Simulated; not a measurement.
Co. A set of calculations on one system.

Space group P-3m1; the calculation finds a residual pressure of about −3 GPa at this fixed cell; spin-polarised. Net moment 3.6 μB in the 2-atom cell of the calculation; not all magnetic orders were tried. r2SCAN tends to overestimate the moments of metals. This isn't the usual form at ambient conditions. The cell comes from a database of computed structures, not from a measurement.

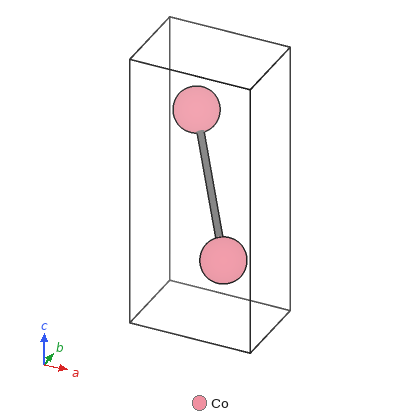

The conventional cell.

```yaml
crystal:
  lattice:
    - [2.48736, 0.00000, 0.00000]
    - [-1.24368, 2.15412, 0.00000]
    - [0.00000, 0.00000, 4.06329]
  atoms:
    - { symbol: Co, position: [0.66667, 0.33333, 0.25986] }
    - { symbol: Co, position: [0.33333, 0.66667, 0.74014] }
```

Method: DFT r2SCAN, scalar-relativistic, plane waves, PAW.

Core electrons are frozen (PAW), so the maps are meaningful between the atoms, not at the nuclei.

## 1. Bonding charge

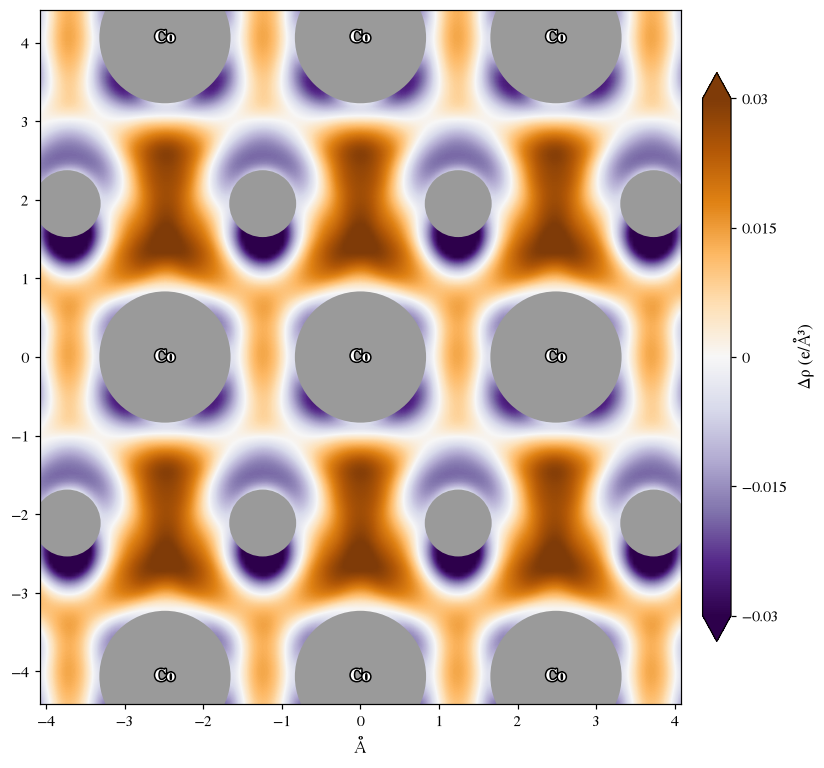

*Density of the crystal less the sum of free-atom densities: a map on the (100) plane of the conventional cell, with grey discs over the atomic cores. Cores are masked to 0.8 Å (Co).*

> Where does charge go when the atoms form this crystal?

Co–Co (2.42 Å): Δρ is +0.03 e/Å³ at the midpoint.
Over the whole cell, outside the masked cores, the largest gain, 0.03 e/Å³, lies 1.4 Å from a cobalt nucleus, and the largest loss lies at the edge of the masked core of Co.
The rearranged charge, half the integral of |Δρ|, is about 0.09 e an atom.

## 2. One group of states

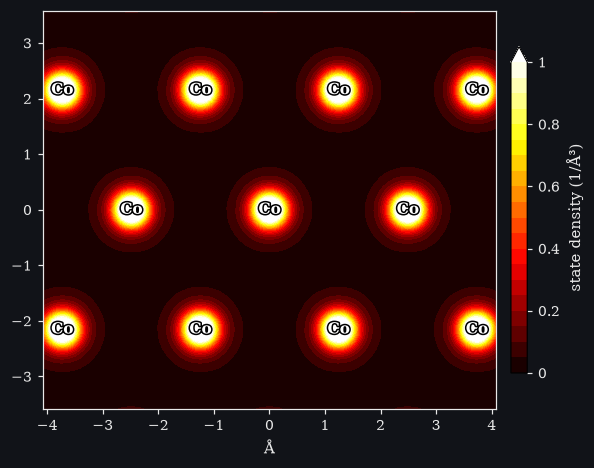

Density of the Kohn–Sham states from −0.25 to +0.25 eV about the Fermi level (the states at the Fermi level), scaled to one electron a cell: a map on the (001) plane of the conventional cell.

> Describe these states.

Projected on a minimal set of atomic orbitals (Löwdin), they are Co 3d (85 %) and Co 4s (15 %).
- Its net spin polarisation is −39 % (up less down).
- Little of the density lies between the atoms' surroundings.

## 3. Change of volume

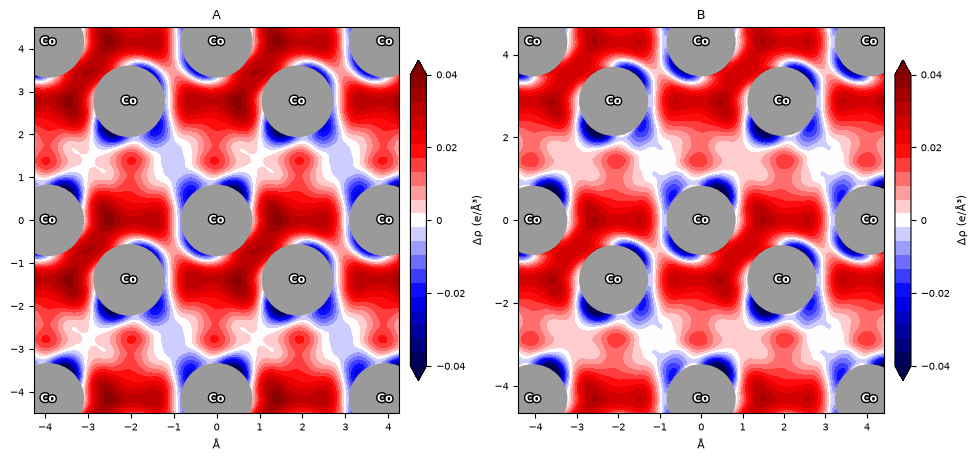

Co: deformation density on the (110) plane of the conventional cell at two volumes, with the same fractional coordinates and one colour scale. Grey discs cover the cores. Panel A has 90 % of the volume of panel B.

> What changes between the database cell and the scaled one?

From B to A, Co–Co goes from 2.42 to 2.34 Å, and Δρ at its midpoint from +0.026 to +0.032 e/Å³.
The pressure is −3 GPa in B and 24 GPa in A.
The rearranged charge is 0.09 e an atom in B and 0.07 e in A.
The net moment is 3.56 μB a cell in B and 3.35 μB in A.
The scaled cell isn't relaxed: forces reach 0.6 eV/Å.

## 4. Moving an atom

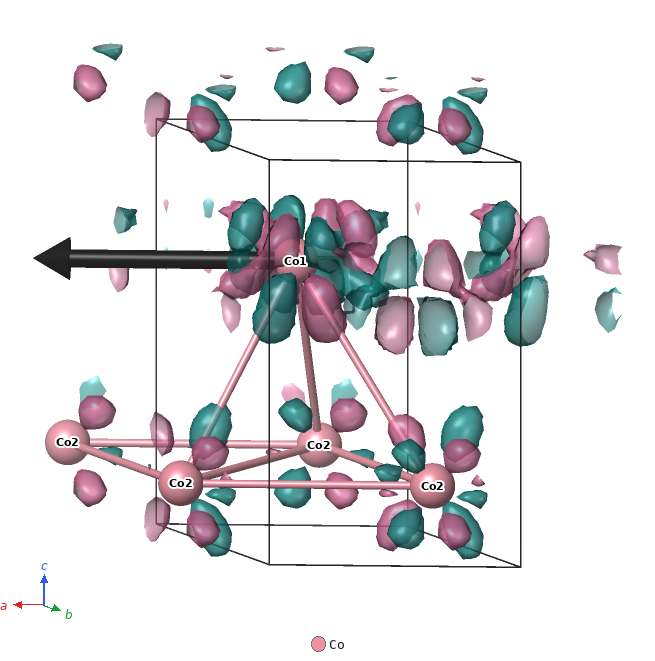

Co1 was moved by 0.15 Å along [1 0 0] in the axes of the cell drawn (arrow, not to scale). Change of the density less the rigid motion of the neutral atom's own density: teal surfaces at +0.02 and pink ones at −0.02 e/Å³, in the cell of the calculation (origin moved) seen at an oblique angle.

> How do the electrons respond beyond following the atom?

About 0.07 e is rearranged in the cell. Outside the cores the largest gain lies at the edge of the masked core of Co, and the largest loss lies there too, on other sides.

> What restoring force does the calculation give for this move?

The force on it changes by 0.34 eV/Å along the move, against it: a stiffness of about 2.3 eV/Å² for this sublattice shift.

## 5. Putting it together

The two pressures give a mean stiffness −ΔP/Δln V of about 257 GPa over this range, with the atoms held at their fractional positions.

Run times: 13 s (base cell), 3.4 s (state densities), 11 s (scaled cell) and 49 s (moved atom), on 2 threads of AMD EPYC 9R45 (Zen 5), on a shared host.
